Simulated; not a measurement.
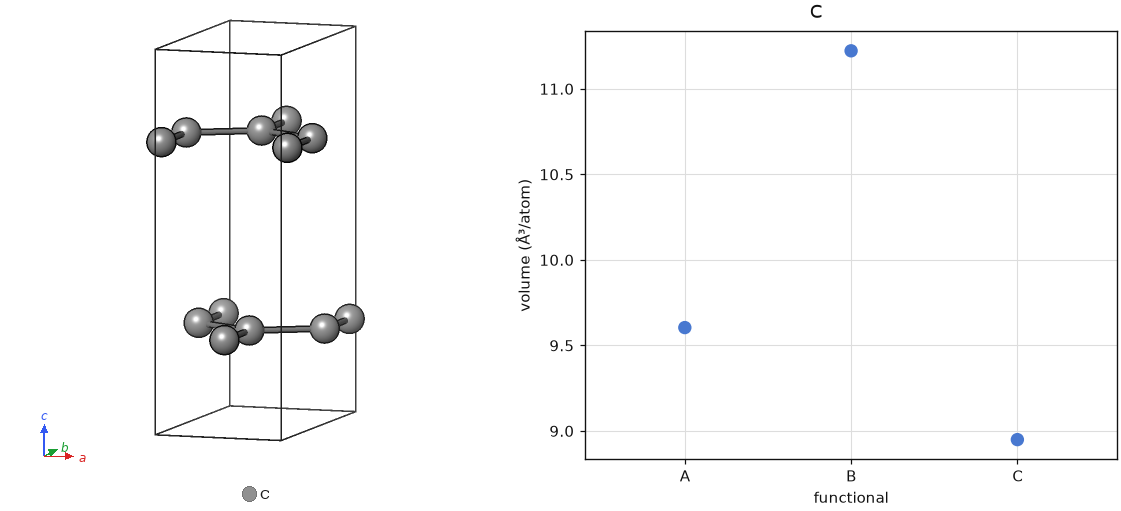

The picture above shows the volume by functional for C, space group Cmme (No. 67). The labels are replaced by letters. In alphabetical order the cases are: PBE; PBE+D3(BJ); PBEsol. The conventional cell is drawn beside the plot.

Starting cell:
```
C
1.0
     1.22805   -2.12706    0.00000
     1.22805    2.12706    0.00000
     0.00000    0.00000    7.17327
C
4
Direct
  0.08338 0.91662 0.75314
  0.58338 0.41662 0.24686
  0.91662 0.08338 0.24686
  0.41662 0.58338 0.75314
```

Computed with an electronic-structure code: volume and cell lengths of one structure relaxed by several density functionals; plane waves with PAW datasets, Γ-centred k mesh. All runs: no spin polarisation.

- occupations: Gaussian
- smearing width: 0.1 eV

The space group named is that of the starting cell.

Which letter stands for which functional?

A: PBEsol (9.6 Å³/atom); B: PBE (11.2 Å³/atom); C: PBE+D3(BJ) (8.9 Å³/atom).

Note: bands overlap; the gap is small or closes, and spin-orbit coupling could change it; structure snapped to symmetry; weakly bound, no dispersion correction.

Wall times with 4 atoms in the input, where recorded: PBEsol cell relaxation, 2.7 min; PBE+D3(BJ) cell relaxation, 3.3 min; PBE cell relaxation, 6.7 min. They ran on one thread of Arm Neoverse V1. The times give a sense of scale, and aren't a controlled comparison. The hosts were shared with other jobs. The program was a development build.
